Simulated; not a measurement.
Input file:

```
crystal:
  lattice:
    - [-1.538900875, 1.538900875, 7.14310203]
    - [1.538900875, -1.538900875, 7.14310203]
    - [1.538900875, 1.538900875, -7.14310203]
  atoms:
    - { symbol: Al, position: [0.0, 0.0, 0.0] }
    - { symbol: Al, position: [0.80618462, 0.80618462, 0.0] }
    - { symbol: Al, position: [0.19381538, 0.19381538, 0.0] }
    - { symbol: Ru, position: [0.60586857, 0.60586857, 0.0] }
    - { symbol: Ru, position: [0.39413143, 0.39413143, 0.0] }
basis:
  ecutwfc: 500
kpoints:
  mp_grid: { grid: [16, 16, 16] }
hamiltonian:
  xc: r2scan
scf:
  occupations: { method: gaussian, width: 0.1 }
output:
  forces: true
  stress: true
  eigenvalues: true
  write_density: true
  write_potential: true
  elf: true
  volumetric_format: npy
relax:
  adjacent_minimum: "off"
  f_tol: 0.005
  max_steps: 80
  cell: { stress_tol: 0.05 }
```

Command:

```sh
dft run input.yaml --threads 1 --pin off --max-ram 2560MiB --backend cpu --events-out ev --progress --plain --runs-dir out
```

Below, planes, directions and counts refer to the conventional cell (a = 3.08 Å, b = 3.08 Å, c = 14.27 Å, α = 90.00°, β = 90.00°, γ = 90.00°).

The fields are those of the relaxed geometry.

Space group I4/mmm; a cell that goes back to a database of computed crystals (as listed there, or changed since), not necessarily the ambient phase; computed without spin polarisation.

All numbers below come from DFT r2SCAN, scalar-relativistic, plane waves, PAW.

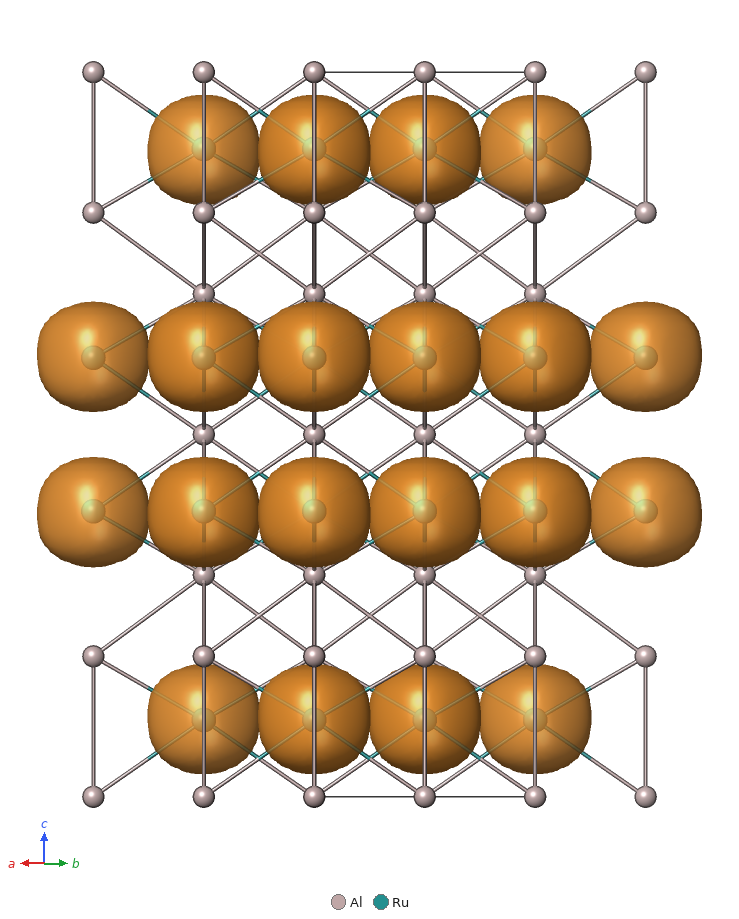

Al3Ru2. Isosurface of the valence pseudo-density at 0.5 e/Å³ (orange), seen along [110]. Sticks mark near contacts.

Core electrons are frozen (PAW), and the valence fields are smoothed inside the atomic spheres.

Q: How is the density connected at this value?

A: At this value the density breaks into separate islands; it holds about 65 % of the electrons treated as valence (semicore included). It bridges none of the near contacts. It is pinched off along the shortest Al–Ru (2.51 Å), Al–Al (2.70 Å), Al–Ru (2.65 Å) and Al–Al (2.77 Å) contacts. On the grid the lowest density along these lines, outside the cores, is 0.3 e/Å³ (Al–Ru, 2.51 Å), 0.21 e/Å³ (Al–Al, 2.70 Å), 0.24 e/Å³ (Al–Ru, 2.65 Å) and 0.22 e/Å³ (Al–Al, 2.77 Å).

Q: Metal or insulator at this level of theory?

A: It is metallic or semimetallic at this level of theory: no gap opens.

Timing: a run of the r2SCAN cell relaxation behind this (5 atoms in its input) needed 4.8 min of wall time on one thread of Intel Xeon Platinum 8259CL (Skylake/Cascade Lake), with a peak memory of 1.1 GiB. The host was shared with other jobs. The program was a development build.
